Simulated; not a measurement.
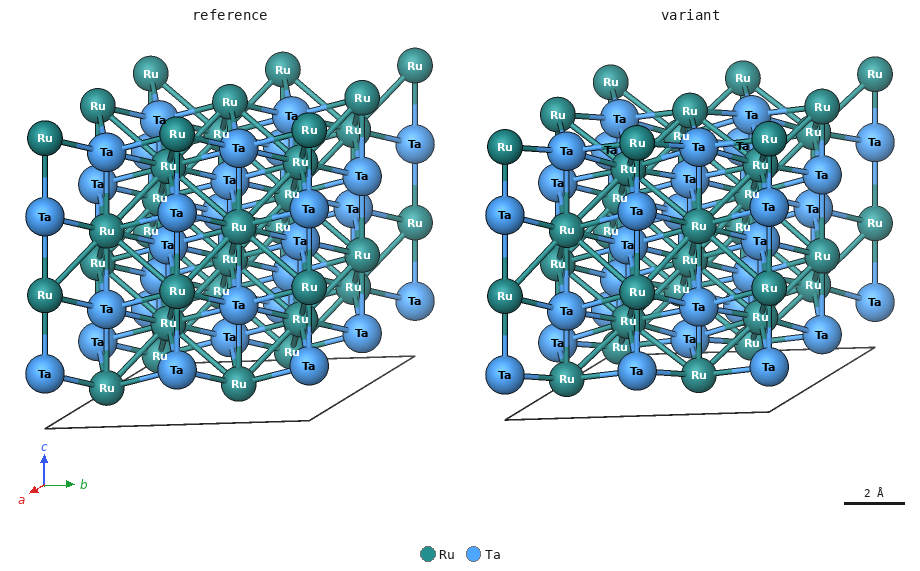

Left: a (1 1 1) slab of TaRu as cut from the relaxed bulk. Right: the same structure after one change, at the same scale. A ball-and-stick model of the 2 × 2 repeat of the cell, outlined in the plane, without the vacuum, seen slightly off an axis.

Method: DFT r2SCAN, scalar-relativistic, plane waves, PAW. Set-up: plane-wave cutoff 500 eV; occupations gaussian; smearing width 0.1 eV; no spin polarisation. The k-mesh is chosen for each cell (9×9×19, 9×9×1).

The atoms of the slab are relaxed at the bulk's in-plane cell.

> What does the change do?

The slab isn't stoichiometric; relaxing it gains 0.510 J/m². The top spacing, between the Ru and Ta planes, goes from 0.91 to 0.57 Å (−37.5 %), the bottom one (Ru to Ta) from 0.91 to 0.57 Å (−37.5 %). The cell doesn't change. The largest moves relative to the layer's centre, 0.30 Å, are those of Ru atoms. By element the largest moves are Ru 0.30 Å, Ta 0.06 Å. Near-neighbour distances before and after: Ru–Ta 2.732 → 2.373 to 2.814 Å, Ru–Ru 3.155 → 3.030 to 3.185 Å.

Wall time of the runs, where recorded: r2SCAN single point (2 runs, 2 to 11 atoms), 12 to 43 s each; r2SCAN relaxation (11 atoms), 5.4 min. They ran on 2 threads of Intel Xeon Platinum 8488C (Sapphire Rapids). This isn't a like-for-like benchmark. The hosts were shared, so the times are rough. The program was a development build.
